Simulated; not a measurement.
The calculation's input:

```
crystal:
  lattice:
    - [4.5516310575, 0.0, 0.0]
    - [0.0, 8.94246208, 0.0]
    - [0.0, 0.0, 2.904604504]
  atoms:
    - { symbol: Mn, position: [0.0, 0.0, 0.0], spin: 2.24 }
    - { symbol: Mn, position: [0.5, 0.5, 0.0], spin: 2.24 }
    - { symbol: F, position: [0.28407687, 0.13116478, 0.0], spin: 0.13 }
    - { symbol: F, position: [0.78407687, 0.36883522, 0.0], spin: 0.13 }
    - { symbol: F, position: [0.17688011, 0.90159088, 0.5] }
    - { symbol: F, position: [0.32311989, 0.40159088, 0.5] }
    - { symbol: F, position: [0.67688011, 0.59840912, 0.5] }
    - { symbol: F, position: [0.82311989, 0.09840912, 0.5] }
    - { symbol: F, position: [0.21592313, 0.63116478, 0.0], spin: 0.13 }
    - { symbol: F, position: [0.71592313, 0.86883522, 0.0], spin: 0.13 }
magnetization:
  spin_polarized: true
basis:
  ecutwfc: 420
  fft_grid_basis: typed
kpoints:
  mp_grid: { grid: [6, 4, 10] }
hamiltonian:
  xc: lda
  pseudopotentials: { kind: paw }
scf:
  occupations: { method: gaussian, width: 0.05 }
  n_extra_bands: 14
output:
  forces: true
  stress: false
  eigenvalues: true
  bader: false
  write_density: false
  volumetric_format: npy
  populations: true
  band_densities:
    - { e_range: [-0.95, -0.34] }
    - { e_range: [0.35, 0.96] }
    - { e_range: [3.39, 3.99] }
    - { e_range: [1.44, 2.7] }
    - { e_range: [0.33, 1.2] }
    - { e_range: [-0.71, -0.32] }
  dos:
    e_range: [-30, 8]
    de: 0.02
    method: { smearing: { sigma: 0.03, scheme: gaussian } }
    projected: { site_lists: { F: [F], Mn: [Mn] } }
checkpoint:
  read: start.run
  write: ck
  compress: false
  write_wavefunctions: false
  write_every: 100000
```

Run with:

```sh
dft run input.yaml --threads 2 --pin off --max-ram 4096MiB --backend cpu --events-out ev --progress --plain --runs-dir out
```

The picture shows the conventional cell (a = 4.55 Å, b = 8.94 Å, c = 2.90 Å, α = 90.00°, β = 90.00°, γ = 90.00°).

Space group Pbam; not relaxed (largest force 0.6 eV/Å); the calculation finds a residual pressure of about −6 GPa at this fixed cell; spin-polarised. Net moment 6.0 μB in the 10-atom cell of the calculation; other magnetic orders weren't tried. The cell comes from a database of computed structures, not from a measurement.

These are results of DFT LDA, scalar-relativistic, plane waves, PAW, not measurements.

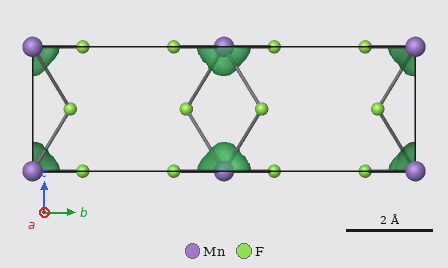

MnF$_{4}$. Density of the Kohn–Sham states from +0.7 to +1.3 eV about the valence-band maximum (the bottom of the conduction band), scaled to one electron a cell: green surface at 0.15 1/Å³, in the conventional cell seen along the a axis.

In a PAW calculation such maps are meaningful between the atoms, not at the nuclei.

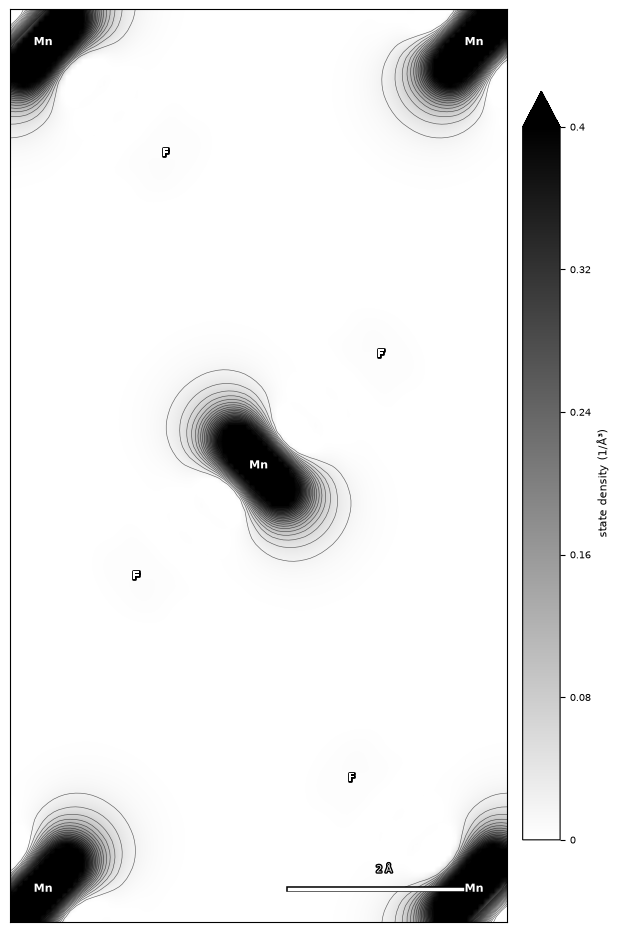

The same field as a map on the (001) plane of the conventional cell.

What is the character of these states?

Projected on a minimal set of atomic orbitals (Löwdin), they are Mn 3d (80 %) and F 2p (20 %).
- In space (atomic cells sized by Bader volumes) the density divides as Mn about 70 % and F about 30 %.
- It nearly vanishes midway along the shortest F–Mn contact.
- It nearly vanishes midway along the shortest Mn–Mn contact.
- Its net spin polarisation is −18 % (up less down).
- Little of the density lies between the atoms' surroundings.

Of two timed runs behind this (inputs of 10 atoms), the shorter took 52 s of wall time and the longer 2.7 min, on 2 threads of Arm Neoverse N1. The hosts were shared, and the program was a development build.
